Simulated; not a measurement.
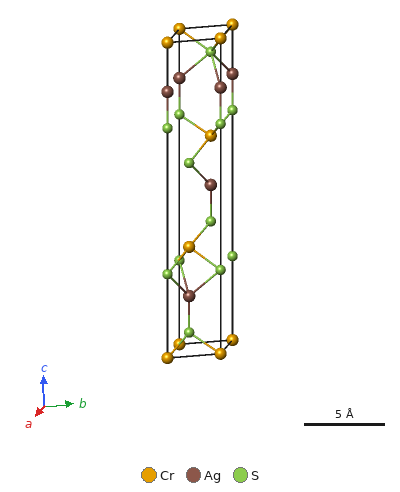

The input geometry (ball-and-stick view of the cell 3 times as large as that of the calculation, set on its symmetry axes, seen slightly off an axis). Near neighbours in the crystal (not all of them lie inside the picture): Cr has 6 S at 2.39 to 2.45 Å; Ag has 4 S at 2.36 to 2.71 Å; S has 1 Ag at 2.36 Å and 3 Cr at 2.39 Å; S has 3 Ag at 2.71 Å and 3 Cr at 2.45 Å.

# CrAgS$_{2}$: single-point calculation

System: CrAgS$_{2}$ (4 atoms in the cell).
Method: DFT PBE, scalar-relativistic, plane waves, PAW, spin-polarised.

The structure derives from an entry of the Crystallography Open Database.

Input
```yaml
crystal:
  lattice:
    - [1.7486984309, 1.0096115098, 6.827]
    - [-1.7486984309, 1.0096115098, 6.827]
    - [0.0, -2.0192230197, 6.827]
  atoms:
    - { symbol: Cr, position: [0.0, 0.0, 0.0], spin: 2.93 }
    - { symbol: Ag, position: [0.156, 0.156, 0.156] }
    - { symbol: S, position: [0.2713, 0.2713, 0.2713] }
    - { symbol: S, position: [0.7341, 0.7341, 0.7341] }
basis:
  ecutwfc: 420
kpoints:
  mp_grid: { grid: [12, 12, 12] }
hamiltonian:
  xc: pbe
scf:
  occupations: { method: gaussian, width: 0.02 }
output:
  forces: true
  stress: true
  eigenvalues: true
  populations: true
  write_density: true
  write_potential: true
  elf: true
  volumetric_format: npy
magnetization:
  spin_polarized: true
```

Run on 1 thread of Arm Neoverse V1, 24 GiB of memory available, shared host.

Run as:
```bash
dft run input.yaml --threads 1 --pin off --max-ram 2560MiB --backend cpu --events-out ev --progress --plain --runs-dir out
```

What the program printed
```
basis.fft_grid_basis auto: the FFT boxes are laid along the combinations [[1, -1, 0], [0, 1, 0], [0, -1, 1]] of the cell's own vectors, 3.497, 7.119 and 3.497 Å long. The dense box has 24×48×24 points. Along the cell's own vectors, as sized, it would have 48×48×48, 4.00 times as many. Of the 6 symmetry operations that the crystal satisfies within crystal.symmetry.tolerance (time reversal apart; of a slab, those that keep its plane) the dense box along the cell's own vectors carries 6, and the one as laid loses 4 of those. basis.fft_grid_basis: typed keeps the cell's own vectors: state it where this run's energies or levels are differenced outside the engine with another run's, or held beside a run that keeps those vectors. Those combinations have planes normal to reciprocal vector 3, as the cell's own vectors have. Each planar average written beside output.write_density, output.write_potential has a row for each plane of the box: 24. The volumetric files lie along those combinations, not along the cell's own vectors: a cube or XSF file states them, and fields.json those of NumPy files.
Engine: dft, aarch64-unknown-linux-gnu
Pseudopotentials: kind: paw
Pseudopotential: Cr, paw, valence charge 14, recommended cutoff 420 eV (normal), Cr.paw
Pseudopotential: Ag, paw, valence charge 19, recommended cutoff 420 eV (normal), Ag.paw
Pseudopotential: S, paw, valence charge 6, recommended cutoff 420 eV (normal), S.paw
Functional definition: PBE
  parameter kappa = 0.804
  parameter beta = 0.06672455060314922
  exchange = pbe_x(kappa = kappa, mu = beta*pi^2/3)
  correlation = pbe_c(beta = beta)
Crystal: 4 atoms, lattice volume = 72.319 Å³
Basis set: ecut = 420 eV, 1415 PW (Γ), FFT grids on a1−a2, a2, −a2+a3, exchange–correlation on 48×96×48 points (8 copies of the dense FFT grid, shifted against one another)
Bands: 29, of which v1, the nominal top of the filled ones, is band 23 counted from 1 (22 counted from 0)
Symmetry: 6 space group operations
Space group: R3m (ITA 160), of the structure as read, at distance tolerance 4.2e-5 Å
Magnetic group: BNS 160.65 (UNI 1295), of the structure as read, at distance tolerance 4.2e-5 Å
k-points: 189 of 1728 (time reversal used)
Non-local potential: Cr, projectors of the file, l = 0: 3, l = 1: 2, l = 2: 3, l = 3: 1
Non-local potential: Ag, projectors of the file, l = 0: 3, l = 1: 2, l = 2: 2, l = 3: 1
Non-local potential: S, projectors of the file, l = 0: 2, l = 1: 2, l = 2: 2
PAW form: soft (Blöchl's): semilocal exchange-correlation on the pseudo side does not see the compensation charge
PAW one-centre angular grid: Cr, 590 points (default); XC on 64 Gauss nodes
PAW one-centre angular grid: Ag, 590 points (default); XC on 64 Gauss nodes
PAW one-centre angular grid: S, 110 points (default); XC on 64 Gauss nodes
Initial density: superposition of atomic densities (chi_scale 0.1, normalization cell, long waves kept (reshape's long-wave potential 0.20 eV rms))
Starting moments: Σ|m| = 2.93 μB on 1 of 4 sites
Initial wavefunctions: pseudopotential atomic-orbital guess
Functional: x = pbe(κ = 0.804, μ = 0.2195149727645171), c = pbe(β = 0.06672455060314922)
SCF iter   1: F=—  HF=-12775.879818 eV  |F-HF|=—  |Δ(HF+E_count)|=         —  Δρ=4.20e-2 (↑4.20e-2 ↓3.38e-2)  dr2=9.70e0  dr2_m=3.13e-1  M=3.000 μB ∫|m|=3.206 μB  β_m=0.30  ethr=3.10e-3  ⟨swp⟩=5.8  Hψ=44215  notcnv=0
Mixer restart at iter 1: flushing history
preconditioner: auto → Resta (q_TF=auto, 2.521 Å⁻¹)  ε∞=10.5  [insulator: Δε(μ)=0.197 eV  Ē_g=7.648 eV  σ=0.020 eV  W_gap=1.00  n_scr=22 (ndim 8)  ℏωp=23.5 eV  f_vac=0.000  D(μ)=0.00/eV (n_scr^D=0)  ε∞_Penn≈10.5]
spin=Collinear: Resta preconditioning applied to the charge; magnetization (m = ρ↑ − ρ↓) channel mixes plain (no charge-response kernel on spin).
SCF iter   2: F=—  HF=-12774.860828 eV  |F-HF|=—  |Δ(HF+E_count)|=    1.02e0  Δρ=2.18e-2 (↑2.18e-2 ↓2.09e-2)  dr2=2.65e0  dr2_m=1.49e-1  M=3.000 μB ∫|m|=3.208 μB  β_m=0.42  ethr=3.10e-3  ⟨swp⟩=2.3  Hψ=18388  notcnv=0  defer=567
SCF iter   3: F=—  HF=-12774.418664 eV  |F-HF|=—  |Δ(HF+E_count)|=   4.42e-1  Δρ=1.11e-2 (↑1.11e-2 ↓1.00e-2)  dr2=5.65e-1  dr2_m=3.96e-2  M=3.000 μB ∫|m|=3.241 μB  β_m=0.52  ethr=3.10e-3  ⟨swp⟩=2.2  Hψ=15998  notcnv=0  defer=550
SCF iter   4: F=—  HF=-12774.330108 eV  |F-HF|=—  |Δ(HF+E_count)|=   8.86e-2  Δρ=2.82e-3 (↑2.82e-3 ↓2.44e-3)  dr2=2.55e-2  dr2_m=1.45e-4  M=3.000 μB ∫|m|=3.252 μB  β_m=0.59  ethr=1.25e-3  ⟨swp⟩=2.4  Hψ=15825  notcnv=0  defer=551
SCF iter   5: F=—  HF=-12774.330123 eV  |F-HF|=—  |Δ(HF+E_count)|=         —  Δρ=1.40e-3 (↑1.30e-3 ↓1.40e-3)  dr2=7.25e-3  dr2_m=6.25e-5  M=3.000 μB ∫|m|=3.257 μB  β_m=0.59  ethr=5.66e-5  ⟨swp⟩=2.5  Hψ=18639  notcnv=0  defer=533
Mixer restart at iter 5: flushing history
SCF iter   6: F=—  HF=-12774.331227 eV  |F-HF|=—  |Δ(HF+E_count)|=   1.10e-3  Δρ=7.70e-4 (↑7.70e-4 ↓6.96e-4)  dr2=1.94e-3  dr2_m=3.86e-5  M=3.000 μB ∫|m|=3.258 μB  β_m=0.80  ethr=1.61e-5  ⟨swp⟩=2.3  Hψ=14533  notcnv=0  defer=533
SCF iter   7: F=—  HF=-12774.332459 eV  |F-HF|=—  |Δ(HF+E_count)|=   1.23e-3  Δρ=3.69e-4 (↑3.69e-4 ↓3.11e-4)  dr2=4.34e-4  dr2_m=7.78e-6  M=3.000 μB ∫|m|=3.256 μB  β_m=0.80  ethr=4.31e-6  ⟨swp⟩=2.7  Hψ=18736  notcnv=0  defer=533
SCF iter   8: F=—  HF=-12774.332567 eV  |F-HF|=—  |Δ(HF+E_count)|=   1.08e-4  Δρ=2.35e-4 (↑2.35e-4 ↓1.69e-4)  dr2=2.13e-4  dr2_m=1.26e-6  M=3.000 μB ∫|m|=3.256 μB  β_m=0.84  ethr=9.64e-7  ⟨swp⟩=2.1  Hψ=17735  notcnv=0  defer=533
SCF iter   9: F=—  HF=-12774.332584 eV  |F-HF|=—  |Δ(HF+E_count)|=   1.68e-5  Δρ=2.07e-4 (↑2.07e-4 ↓1.03e-4)  dr2=5.52e-5  dr2_m=2.89e-6  M=3.000 μB ∫|m|=3.255 μB  β_m=0.67  ethr=4.72e-7  ⟨swp⟩=2.1  Hψ=16689  notcnv=0  defer=533
SCF iter  10: F=—  HF=-12774.332533 eV  |F-HF|=—  |Δ(HF+E_count)|=   5.05e-5  Δρ=9.72e-5 (↑9.72e-5 ↓4.80e-5)  dr2=1.56e-5  dr2_m=4.63e-7  M=3.000 μB ∫|m|=3.255 μB  β_m=0.84  ethr=1.23e-7  ⟨swp⟩=2.4  Hψ=18124  notcnv=0  defer=533
SCF iter  11: F=—  HF=-12774.332537 eV  |F-HF|=—  |Δ(HF+E_count)|=   3.37e-6  Δρ=1.31e-5 (↑1.31e-5 ↓1.16e-5)  dr2=5.25e-7  dr2_m=1.45e-9  M=3.000 μB ∫|m|=3.256 μB  β_m=0.92  ethr=3.48e-8  ⟨swp⟩=2.7  Hψ=17755  notcnv=0  defer=533
SCF iter  12: F=—  HF=-12774.332537 eV  |F-HF|=—  |Δ(HF+E_count)|=   2.73e-7  Δρ=2.13e-6 (↑2.13e-6 ↓1.54e-6)  dr2=1.35e-8  dr2_m=3.45e-10  M=3.000 μB ∫|m|=3.256 μB  β_m=0.96  ethr=1.17e-9  ⟨swp⟩=2.0  Hψ=16081  notcnv=0  defer=533
SCF iter  13: F=-12774.332537 eV  HF=-12774.332537 eV  |F-HF|=4.78e-10  |Δ(HF+E_count)|=   1.06e-8  Δρ=5.56e-7 (↑5.06e-7 ↓5.56e-7)  dr2=1.19e-9  dr2_m=8.35e-12  M=3.000 μB ∫|m|=3.256 μB  ethr=2.99e-11  ⟨swp⟩=11.9  Hψ=68096  notcnv=0
SCF 1 converged in 13 iterations: F = -12774.332537 eV  dr2 = 1.19e-9
  greatest PAW one-centre occupation: 1.000 electrons in one spin orbital (limit 2), on the Ag atom at site 1 (counted from 0), in its partial waves of l = 0
```

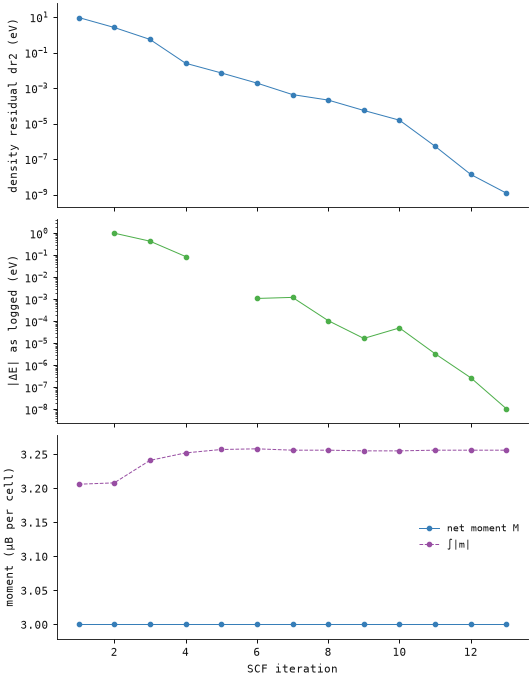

Convergence of the self-consistent field: density residual dr2, size of the energy change and magnetic moment against the SCF iteration. The residual falls at every step. The net moment stays at 3.0 μB per cell.

```
SCF converged after 13 iterations
Magnetization: 3.0000 μB (24.0000 up, 21.0000 down)
Absolute magnetization: 3.2583 μB (∫|ρ↑−ρ↓|, with the PAW one-centre terms)
Spin contamination: 0.0586 ħ² per cell (⟨S²⟩ above its minimum at these occupations)
Per-site moments (μB) at R_I (Å): [(2.662074239330552, 0.9840908156144539), (0.0077844955916651325, 0.97410196125), (-0.055848117998684936, 0.97410196125), (-0.018520029442265776, 1.0091258070344418)]
Free energy (F): -12774.332537 eV
Harris-Foulkes:  -12774.332537 eV  (|F-HF|=4.78e-10)
Internal energy: -12774.332537 eV  (E = F + TS)
E sigma→0 (E₀):  -12774.332537 eV
Fermi energy:    10.615979 eV
--- Per-component energies (eV) ---
  E_band       = -578.858964
  E_kinetic    = 1083.634816
  E_local      = -5024.388636  (includes V_loc(G=0)·N_el)
  E_nonlocal   = 220.044051
  E_hartree    = 2196.573018
  E_xc         = -517.446402
  E_vxc        = -586.126203  (∫ρ·V_xc dr)
  E_paw        = -6301.109308  (= ΣΔE_a)
  E_vpaw       = -665.168600  (= ΣTr[D̂ρ^β])
  E_aug_tail   = 0.000693  (compensation charges beyond the density's cutoff)
  E_ewald      = -4431.640769
  E_smearing   = -0.000000  (= −TS)
  E_closure    = 0.000000  (closes the sum)
  Σ components = -12774.332537   (vs F -12774.332537, Δ=0.00e0)
--- Forces (eV/Å), atoms counted from 1 ---
  atom   1  Cr     0.00000000    -0.00000000     0.07758909
  atom   2  Ag     0.00000000     0.00000000    -0.38833238
  atom   3  S     -0.00000000    -0.00000000     0.54225629
  atom   4  S      0.00000000     0.00000000    -0.23149814
  max |Σ_I F_I| component: 1.49e-5 eV/Å
--- Stress (GPa, compression-positive) ---
        1.118680       0.000000       0.000000
        0.000000       1.118680       0.000000
        0.000000       0.000000       1.100908
  P = ⅓ Tr σ = 1.1128 GPa (11.128 kbar)
--- Band table (eV; the first three rows and the last of 378) ---
  k-point 0 ↑: bands = ["-81.0067", "-62.3834", "-44.5709", "-44.4768", "-44.4768", "-33.7523", "-33.7217", "-33.7217", "-3.8665", "-2.4490", "3.8704", "5.5646", "6.2098", "6.2098", "6.5358", "6.5358", "6.9241", "6.9241", "8.8979", "8.9627", "8.9627", "9.1039", "10.0929", "10.0929", "12.3044", "12.5215", "12.5215", "15.8989", "17.9818"]
  k-point 1 ↑: bands = ["-81.0067", "-62.3833", "-44.5708", "-44.4775", "-44.4770", "-33.7521", "-33.7236", "-33.7222", "-3.7932", "-2.4238", "3.9554", "5.5907", "6.1590", "6.2146", "6.4367", "6.5382", "6.8039", "6.9665", "8.7558", "8.8410", "8.9659", "9.2313", "9.8697", "10.1665", "12.1399", "12.4512", "12.6937", "16.2870", "18.0272"]
  k-point 2 ↑: bands = ["-81.0066", "-62.3830", "-44.5706", "-44.4795", "-44.4775", "-33.7513", "-33.7286", "-33.7234", "-3.5819", "-2.3546", "4.1892", "5.6179", "5.9667", "6.1889", "6.2002", "6.5850", "6.6631", "7.0644", "8.1357", "8.6111", "8.9728", "9.4740", "9.7416", "10.2457", "11.5825", "12.3095", "13.2784", "16.7557", "17.8485"]
  k-point 188 ↓: bands = ["-81.0039", "-59.4431", "-44.5617", "-44.4767", "-44.4767", "-30.8994", "-30.8081", "-30.8081", "-3.6706", "-2.7016", "4.6458", "6.1676", "6.1676", "6.3079", "6.5517", "6.5517", "6.7471", "7.9078", "7.9078", "9.6972", "9.6972", "11.6739", "11.6739", "12.3191", "13.8266", "13.8266", "14.1951", "15.6361", "16.8393"]
--- Löwdin populations: 4 sites ---
  site symbol       q [e]    m [muB]
     0     Cr     13.3183     3.0273
     1     Ag     18.4716     0.0303
     2      S      6.4093    -0.0877
     3      S      6.5558    -0.0151
  spilling = 0.005445 (of n_electrons = 45.000000)
```

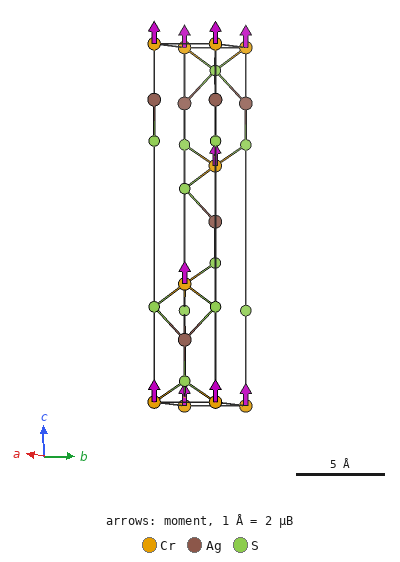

Magnetic moments of the sites as pink arrows (ball-and-stick view of the cell 3 times as large as that of the calculation, set on its symmetry axes, seen at an oblique angle); small moments hardly show. The run is collinear, so the axis drawn is arbitrary. Site moments: Cr1 (2.66 μB); S3 (−0.06 μB). They are counted near the atoms and needn't add up to the moment of the cell. Atoms are counted from 1 in the order of the input.

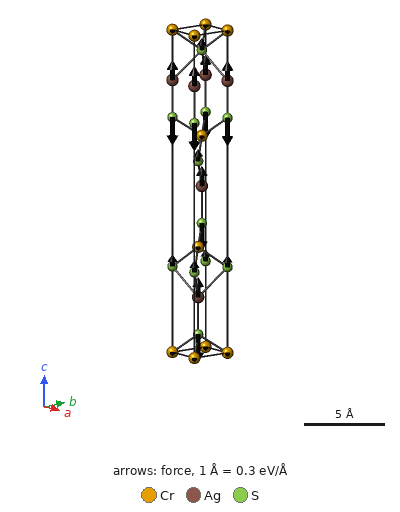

Forces on the atoms as black arrows (ball-and-stick view of the cell 3 times as large as that of the calculation, set on its symmetry axes, seen slightly off an axis). The largest act on S3 (0.54 eV/Å); Ag2 (0.39 eV/Å); S4 (0.23 eV/Å). Atoms are counted from 1 in the order of the input and aren't labelled in the picture. The geometry is not a stationary point of this energy.

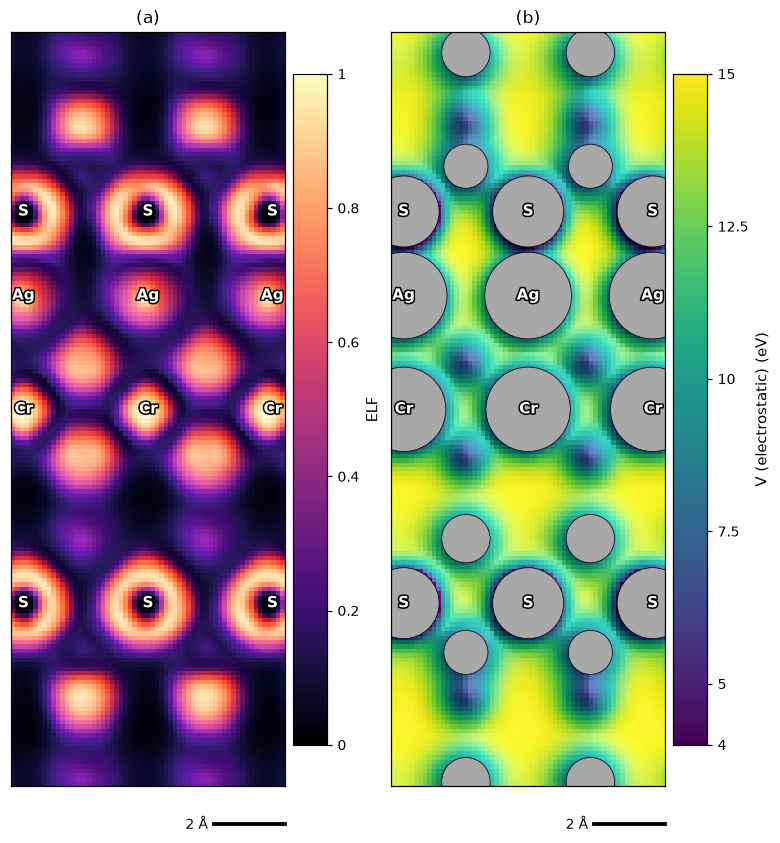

(a) ELF; (b) electrostatic potential energy of an electron on the (100) plane of the conventional cell. Grey discs, where drawn, cover atomic cores. The section cuts through Cr, Ag and S sites. Ag–S (2.36 Å): the ELF is about 0.30 at the midpoint. The strong features right at Cr and Ag lie inside the PAW spheres (semicore, d or f shells) and say nothing about bonding. Outside the cores the potential energy rises away from the atoms and is highest about 2.1 Å from the nearest atoms; outside the discs it spans about 10 eV, and its zero is arbitrary. In a PAW calculation such maps are meaningful between the atoms, not at the nuclei.

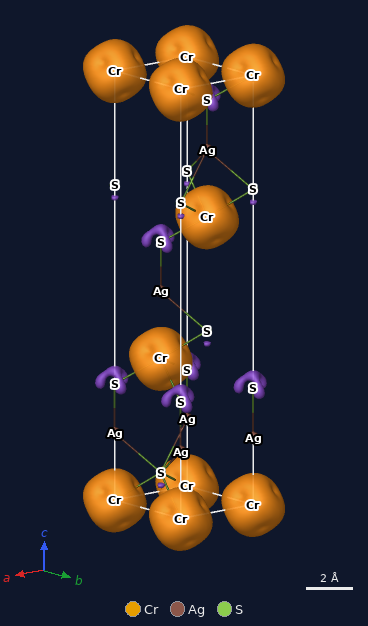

Isosurfaces of the magnetisation density (up minus down) at +0.03 (orange) and −0.03 e/Å³ (purple), seen at an oblique angle. Sticks mark near contacts. The outline is the cell set on symmetry axes. The cell of the calculation (4 atoms) carries 3.0 μB net.

Key numbers

```csv
quantity,value
outcome,converged
space group (tolerance 0.01 Å),R3m (160)
electrons treated,45
free energy,−12774.3325 eV
Fermi energy,10.616 eV
gap on the k-point mesh,0.72 eV
net moment of the cell,3.00 μB
integrated absolute moment,3.26 μB
pressure,1.11 GPa
largest force (length of the vector),0.542 eV/Å
wall time,2.6 min
peak memory,0.78 GiB
```

Notes

Semilocal DFT without U tends to delocalise the d electrons of such compounds and to underestimate the gap.
